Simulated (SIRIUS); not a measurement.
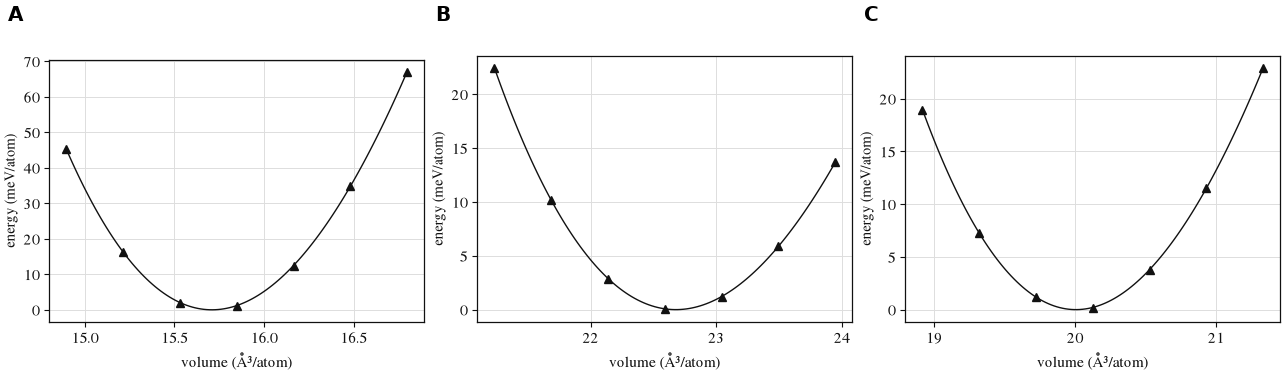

Each panel shows the energy against volume for one of these solids: GaAs, F-43m (No. 216); Si, P6_3/mmc (No. 194); W, Im-3m (No. 229).

Calculation (SIRIUS 7.12.0): plane-wave DFT, no spin polarisation; energies at scaled volumes of the given cell, shape and fractions fixed, counted from the fit's minimum, third-order Birch-Murnaghan fit. Level: PBEsol.

> Which panel belongs to which solid?

A is W (energy from 1.19 meV/atom to 67.07 meV/atom, V0 15.71 Å³/atom, B0 317 GPa); B is GaAs (energy from 0.06 meV/atom to 22.46 meV/atom, V0 22.68 Å³/atom, B0 68.8 GPa); C is Si (energy from 0.20 meV/atom to 22.94 meV/atom, V0 20.01 Å³/atom, B0 93.3 GPa).

For Si, limits of the calculation: the atomic fractions, and in a volume scan the shape, are frozen while scaling, which makes layered, chain and framework solids too stiff.

Cost: 3 timed runs behind this (PBEsol equation of state) needed 62 s to 5.2 min of wall time each, on one thread of various AMD EPYC and Intel Xeon processors. The hosts were shared with other jobs, which can slow a run.
